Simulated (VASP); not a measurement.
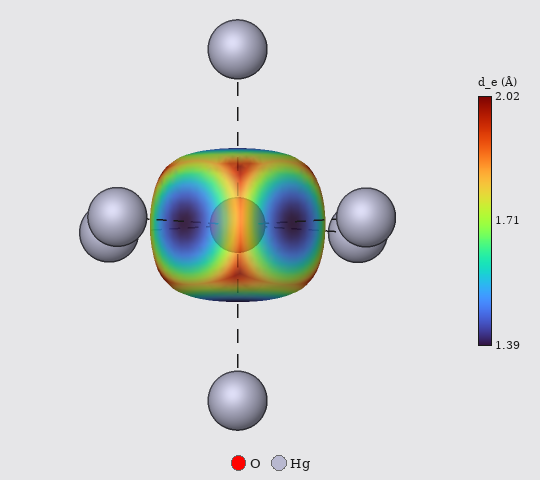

Hirshfeld surface computed for one O atom in HgO in space group Fm-3m, coloured by d_e. Dashed lines lead to the closest neighbours outside.

The surface is where the fragment's share of the procrystal density (the sum of the densities of spherically averaged neutral Hartree-Fock atoms) equals one half. d_i and d_e are the distances from the surface to the nearest nucleus inside and outside. From Rb on the atoms have core potentials, so only their outer electrons count.

The cell is taken from a cell listed in the Materials Project, as set up for an electronic-structure calculation.

```cif
data_structure
_symmetry_space_group_name_H-M 'Fm-3m'
_symmetry_Int_Tables_number 225
_cell_length_a 4.9338
_cell_length_b 4.9338
_cell_length_c 4.9338
_cell_angle_alpha 90.000
_cell_angle_beta 90.000
_cell_angle_gamma 90.000
_cell_volume 120.10
loop_
_atom_site_label
_atom_site_type_symbol
_atom_site_symmetry_multiplicity
_atom_site_Wyckoff_symbol
_atom_site_fract_x
_atom_site_fract_y
_atom_site_fract_z
_atom_site_occupancy
Hg1 Hg 4 a 0.00000 0.00000 0.00000 1
O1 O 4 b 0.50000 0.00000 0.00000 1
```

What is the shortest distance from the fragment to an atom outside it?

O–Hg, 2.47 Å.

How is the surface shared among contacts (nearest atom inside ··· nearest atom outside)?

O···Hg 100 %. The surface faces 6 neighbours with more than 2 % of its area each: 6 Hg.

Give the size and shape of the surface.

It encloses about 7.0 Å³, has an area of about 18 Å² and a globularity of 0.98 (1 for a sphere).

The PBE single point behind this (2 atoms in its input) needed 9 s on one MPI rank of Intel Xeon 6975P-C (Granite Rapids). The command was `mpirun -np 1 vasp_std > vasp.out`. The host was shared, so the time is rough.
